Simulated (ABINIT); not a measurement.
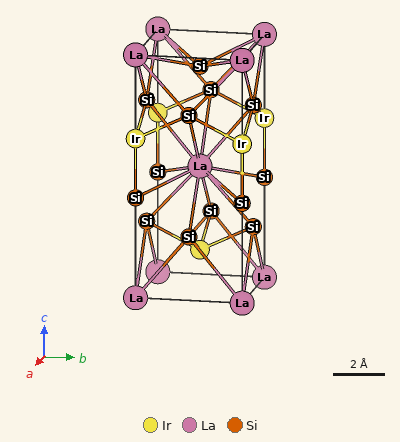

*The structure as given in the input (ball-and-stick view of the cell 2 times as large as that of the calculation, set on its symmetry axes, seen slightly off an axis).*

# LaIrSi3: positron calculation (part 1 of 2)

LaIrSi3 (I4mm, 5 atoms in the cell), computed with Kohn-Sham DFT of a periodic cell, PBE, JTH PAW PBE v2.0, no spin polarisation (ABINIT 10.8.3).

The structure derives from an entry of the Crystallography Open Database.

### The program's output
```
.Version 10.8.3 of ABINIT
 DATASET    1 : space group I4 m m (#107); Bravais tI (body-center tetrag.)
================================================================================
 Values of the parameters that define the memory need for DATASET  1.
     intxc =       0    ionmov =       0      iscf =      17    lmnmax =      32
     lnmax =       8     mgfft =      40  mpssoang =       4    mqgrid =    3001
     natom =       5  nloc_mem =       2    nspden =       1   nspinor =       1
    nsppol =       1      nsym =       8    n1xccc =       1    ntypat =       3
    occopt =       3   xclevel =       2
       mpw =        1694          nfft =       64000          nkpt =          30
 PAW method is used; the additional fine FFT grid is defined by:
   mgfftf=        54    nfftf =    157464
================================================================================
================================================================================

 DATASET    2 : space group I4 m m (#107); Bravais tI (body-center tetrag.)
================================================================================
 Values of the parameters that define the memory need for DATASET  2.
     intxc =       0    ionmov =       0      iscf =      17    lmnmax =      32
     lnmax =       8     mgfft =      40  mpssoang =       4    mqgrid =    3001
     natom =       5  nloc_mem =       2    nspden =       1   nspinor =       1
    nsppol =       1      nsym =       8    n1xccc =       1    ntypat =       3
    occopt =       2   xclevel =       2
       mpw =         831          nfft =       64000          nkpt =           1
 PAW method is used; the additional fine FFT grid is defined by:
   mgfftf=        54    nfftf =    157464
================================================================================
================================================================================

--------------------------------------------------------------------------------
------------- Echo of variables that govern the present computation ------------
--------------------------------------------------------------------------------
 -outvars: echo values of preprocessed input variables --------
            acell      1.0000000000E+00  1.0000000000E+00  1.0000000000E+00 Bohr
              amu      1.92220000E+02  1.38905500E+02  2.80855000E+01
             ecut      1.50000000E+01 Hartree
           getden1          0
           getden2          1
              ixc          11
      ixcpositron1          1
      ixcpositron2         11
           jdtset        1    2
           kptopt1          1
           kptopt2          0
         kptrlatt        6    0    0      0    6    0      0    0    6
          kptrlen1     4.85054902E+01
          kptrlen2     3.00000000E+01
            natom           5
            nband1         26
            nband2          1
           ndtset           2
            ngfft          40      40      40
          ngfftdg          54      54      54
             nkpt1         30
             nkpt2          1
            nline1          4
            nline2         10
           nnsclo1          0
           nnsclo2          2
            nstep          80
             nsym           8
           ntypat           3
           occopt1          3
           occopt2          2
        optforces1          2
        optforces2          0
        optstress1          1
        optstress2          0
        pawecutdg      3.00000000E+01 Hartree
         positron1          0
         positron2          1
           prtden1          1
           prtden2          0
        prtebands           0
           prteig           0
            prtwf           0
            rprim     -4.0421241806E+00  4.0421241806E+00  9.2880039025E+00
                       4.0421241806E+00 -4.0421241806E+00  9.2880039025E+00
                       4.0421241806E+00  4.0421241806E+00 -9.2880039025E+00
           shiftk1     0.00000000E+00  0.00000000E+00  0.00000000E+00
           shiftk2     5.00000000E-01  5.00000000E-01  5.00000000E-01
          spgroup         107
           toldfe1     0.00000000E+00 Hartree
           toldfe2     1.00000000E-07 Hartree
           tolvrs1     1.00000000E-10
           tolvrs2     0.00000000E+00
           tsmear1     1.83746611E-03 Hartree
           tsmear2     1.00000000E-02 Hartree
            typat      1  2  3  3  3
           useylm           1
           xangst     -1.6755338946E-18  1.0952426364E-16  6.4415989956E+00
                       0.0000000000E+00  0.0000000000E+00  0.0000000000E+00
                       1.7378625848E-16 -1.0611130400E-16  4.0420959972E+00
                       2.1389999986E+00  4.7247859411E-16  2.5705449982E+00
                       2.3500188930E-16  2.1389999986E+00  2.5705449982E+00
            xcart     -3.1663001754E-18  2.0697086243E-16  1.2172857915E+01
                       0.0000000000E+00  0.0000000000E+00  0.0000000000E+00
                       3.2840843297E-16 -2.0052130342E-16  7.6384544094E+00
                       4.0421241806E+00  8.9285514322E-16  4.8576260410E+00
                       4.4408920985E-16  4.0421241806E+00  4.8576260410E+00
             xred      6.5530000000E-01  6.5530000000E-01  2.5210081772E-17
                       0.0000000000E+00  0.0000000000E+00  0.0000000000E+00
                       4.1120000000E-01  4.1120000000E-01  1.5819297459E-17
                       2.6150000000E-01  7.6150000000E-01  5.0000000000E-01
                       7.6150000000E-01  2.6150000000E-01  5.0000000000E-01
            znucl       77.00000   57.00000   14.00000

================================================================================

 chkinp: Checking input parameters for consistency, jdtset=   1.

 chkinp: Checking input parameters for consistency, jdtset=   2.

================================================================================
== DATASET  1 ==================================================================

--- !DatasetInfo
iteration_state: {dtset: 1, }
dimensions: {natom: 5, nkpt: 30, mband: 26, nsppol: 1, nspinor: 1, nspden: 1, mpw: 1694, }
cutoff_energies: {ecut:  15.0, pawecutdg:  30.0, }
electrons: {nelect:   3.80000000E+01, charge:   0.00000000E+00, occopt:   3.00000000E+00, tsmear:   1.83746611E-03, }
meta: {optdriver: 0, ionmov: 0, optcell: 0, iscf: 17, paral_kgb: 0, }
...

 Exchange-correlation functional for the present dataset will be:
  GGA: Perdew-Burke-Ernzerhof functional - ixc=11
  J.P.Perdew, K.Burke, M.Ernzerhof, PRL 77, 3865 (1996)

 Real(R)+Recip(G) space primitive vectors, cartesian coordinates (Bohr,Bohr^-1):
 R(1)= -4.0421242  4.0421242  9.2880039  G(1)=  0.0000000  0.1236973  0.0538329
 R(2)=  4.0421242 -4.0421242  9.2880039  G(2)=  0.1236973  0.0000000  0.0538329
 R(3)=  4.0421242  4.0421242 -9.2880039  G(3)=  0.1236973  0.1236973  0.0000000
 Unit cell volume ucvol=  6.0701816E+02 bohr^3
 Angles (23,13,12)=  1.36491384E+02  1.36491384E+02  6.32215559E+01 degrees

 Coarse grid specifications (used for wave-functions):

 getcut: wavevector=  0.0000  0.0000  0.0000  ngfft=  40  40  40
         ecut(hartree)=     15.000   => boxcut(ratio)=   2.10606

 Fine grid specifications (used for densities):

 getcut: wavevector=  0.0000  0.0000  0.0000  ngfft=  54  54  54
         ecut(hartree)=     30.000   => boxcut(ratio)=   2.00935

--- Pseudopotential description ------------------------------------------------
- pspini: atom type   1  psp file is ./Ir.GGA_PBE-JTH.xml
 Pseudopotential format is: paw10
 basis_size (lnmax)=  6 (lmn_size= 18), orbitals=   0   0   1   1   2   2
 Spheres core radius: rc_sph= 2.51065676
 Shapefunction is SIN type: shapef(r)=[sin(pi*r/rshp)/(pi*r/rshp)]**2
 Radius for shape functions =  2.20407242
 Compensation charge density is not taken into account in XC energy/potential

- pspini: atom type   2  psp file is ./La.GGA_PBE-JTH.xml
 Pseudopotential format is: paw10
 basis_size (lnmax)=  8 (lmn_size= 32), orbitals=   0   0   1   1   2   2   3   3
 Spheres core radius: rc_sph= 2.51647158
 Shapefunction is SIN type: shapef(r)=[sin(pi*r/rshp)/(pi*r/rshp)]**2
 Radius for shape functions =  1.95079210
 Compensation charge density is not taken into account in XC energy/potential

- pspini: atom type   3  psp file is ./Si.GGA_PBE-JTH.xml
 Pseudopotential format is: paw10
 basis_size (lnmax)=  4 (lmn_size=  8), orbitals=   0   0   1   1
 Spheres core radius: rc_sph= 1.90944987
 Shapefunction is BESSEL type: shapef(r,l)=aa(1,l)*jl(q(1,l)*r)+aa(2,l)*jl(q(2,l)*r)
 Radius for shape functions =  1.60149249
 Compensation charge density is not taken into account in XC energy/potential

   4.28655289E+03                                ecore*ucvol(ha*bohr**3)
--------------------------------------------------------------------------------

================================================================================

--- !BeginCycle
iteration_state: {dtset: 1, }
solver: {iscf: 17, nstep: 80, nline: 4, wfoptalg: 10, }
tolerances: {tolvrs: 1.00E-10, }
...

     iter   Etot(hartree)      deltaE(h)  residm     nres2
 ETOT  1  -119.53594198493    -1.195E+02 1.173E+01 3.661E+01
 ETOT  2  -121.36406372032    -1.828E+00 1.920E-01 3.342E+01
 ETOT  3  -121.18791804308     1.761E-01 3.447E-02 4.214E+00
 ETOT  4  -121.18413540264     3.783E-03 1.955E-02 2.395E+00
 ETOT  5  -121.17178873633     1.235E-02 6.915E-03 8.521E-01
 ETOT  6  -121.16661259068     5.176E-03 4.444E-02 2.114E-01
 ETOT  7  -121.16716190251    -5.493E-04 9.370E-03 2.958E-02
 ETOT  8  -121.16748800020    -3.261E-04 2.298E-03 1.584E-02
 ETOT  9  -121.16769582003    -2.078E-04 1.026E-03 2.021E-02
 ETOT 10  -121.16776984300    -7.402E-05 1.125E-03 4.369E-03
[... 48 further cycles ...]
 ETOT 59  -121.16795949435    -2.137E-10 6.560E-07 3.972E-09
 ETOT 60  -121.16795949452    -1.720E-10 5.461E-07 3.804E-09
 ETOT 61  -121.16795949465    -1.353E-10 7.297E-07 6.521E-09
 ETOT 62  -121.16795949477    -1.121E-10 4.249E-07 3.636E-09
 ETOT 63  -121.16795949486    -9.049E-11 5.668E-07 2.864E-09
 ETOT 64  -121.16795949493    -6.908E-11 3.342E-07 2.591E-09
 ETOT 65  -121.16795949499    -5.879E-11 4.383E-07 2.949E-09
 ETOT 66  -121.16795949504    -4.978E-11 2.623E-07 4.337E-09
 ETOT 67  -121.16795949506    -2.802E-11 3.363E-07 1.368E-10
 ETOT 68  -121.16795949509    -3.176E-11 2.079E-07 5.296E-11

 At SCF step   68       nres2   =  5.30E-11 < tolvrs=  1.00E-10 =>converged.

 Cartesian components of stress tensor (hartree/bohr^3)
  sigma(1 1)= -8.46802182E-05  sigma(3 2)=  0.00000000E+00
  sigma(2 2)= -8.46802182E-05  sigma(3 1)=  0.00000000E+00
  sigma(3 3)= -7.35033034E-05  sigma(2 1)=  0.00000000E+00

--- !ResultsGS
iteration_state: {dtset: 1, }
comment   : Summary of ground state results
lattice_vectors:
- [ -4.0421242,   4.0421242,   9.2880039, ]
- [  4.0421242,  -4.0421242,   9.2880039, ]
- [  4.0421242,   4.0421242,  -9.2880039, ]
lattice_lengths: [  10.90617,   10.90617,   10.90617, ]
lattice_angles: [136.491, 136.491,  63.222, ] # degrees, (23, 13, 12)
lattice_volume:   6.0701816E+02
convergence: {deltae: -3.176E-11, res2:  5.296E-11, residm:  2.079E-07, diffor: null, }
etotal    :  -1.21167959E+02
entropy   :   0.00000000E+00
fermie    :   3.13686985E-01
cartesian_stress_tensor: # hartree/bohr^3
- [ -8.46802182E-05,   0.00000000E+00,   0.00000000E+00, ]
- [  0.00000000E+00,  -8.46802182E-05,   0.00000000E+00, ]
- [  0.00000000E+00,   0.00000000E+00,  -7.35033034E-05, ]
pressure_GPa:   2.3818E+00
xred      :
- [  6.5530E-01,   6.5530E-01,   2.5210E-17, Ir]
- [  0.0000E+00,   0.0000E+00,   0.0000E+00, La]
- [  4.1120E-01,   4.1120E-01,   1.5819E-17, Si]
- [  2.6150E-01,   7.6150E-01,   5.0000E-01, Si]
- [  7.6150E-01,   2.6150E-01,   5.0000E-01, Si]
cartesian_forces: # hartree/bohr
- [  1.49018166E-19,  -9.78552093E-19,  -7.76500656E-03, ]
- [  3.93817255E-19,   1.00097047E-18,  -1.77277210E-03, ]
- [ -1.12423127E-20,   1.62230035E-19,   2.51185983E-03, ]
- [ -1.12863877E-18,  -5.21485558E-19,   3.51295941E-03, ]
- [  5.97045666E-19,   3.36837145E-19,   3.51295941E-03, ]
force_length_stats: {min:   1.77277210E-03, max:   7.76500656E-03, mean:   3.81511146E-03, }
...

 Integrated electronic density in atomic spheres:
 ------------------------------------------------
 Atom  Sphere_radius  Integrated_density
    1        2.51066         13.79601547
    2        2.51647          7.96798599
    3        1.90945          1.53463781
    4        1.90945          1.51290068
    5        1.90945          1.51290068

================================================================================

 ----iterations are completed or convergence reached----

 Mean square residual over all n,k,spin=   41.635E-11; max=  20.787E-08
 reduced coordinates (array xred) for    5 atoms
       0.655300000000      0.655300000000      0.000000000000
       0.000000000000      0.000000000000      0.000000000000
       0.411200000000      0.411200000000      0.000000000000
       0.261500000000      0.761500000000      0.500000000000
       0.761500000000      0.261500000000      0.500000000000
 rms dE/dt=  4.0364E-02; max dE/dt=  7.2077E-02; dE/dt below (all hartree)
    1       0.072076546339      0.072076546339     -0.072076546339
    2       0.016420649343      0.016420649343     -0.016420649343
    3      -0.023375028766     -0.023375028766      0.023375028766
    4      -0.032673245576     -0.032673245576      0.032673245576
    5      -0.032673245576     -0.032673245576      0.032673245576

 cartesian coordinates (angstrom) at end:
    1     -0.00000000000000     0.00000000000000     6.44159899560521
    2      0.00000000000000     0.00000000000000     0.00000000000000
    3      0.00000000000000    -0.00000000000000     4.04209599724228
    4      2.13899999856236     0.00000000000000     2.57054499824624
    5      0.00000000000000     2.13899999856236     2.57054499824624

 cartesian forces (hartree/bohr) at end:
    1      0.00000000000000    -0.00000000000000    -0.00776500655510
    2      0.00000000000000     0.00000000000000    -0.00177277210075
    3     -0.00000000000000     0.00000000000000     0.00251185983167
    4     -0.00000000000000    -0.00000000000000     0.00351295941209
    5      0.00000000000000     0.00000000000000     0.00351295941209
 frms,max,avg= 2.5090404E-03 7.7650066E-03   0.000E+00  0.000E+00  4.830E-06 h/b
```

Run time: the ABINIT run behind this (5 atoms in its input) took 6.2 min of wall time on one thread of Arm Neoverse V1. The command was `abinit run.abi > log 2>&1`. The host was shared with other jobs, which can slow a run.
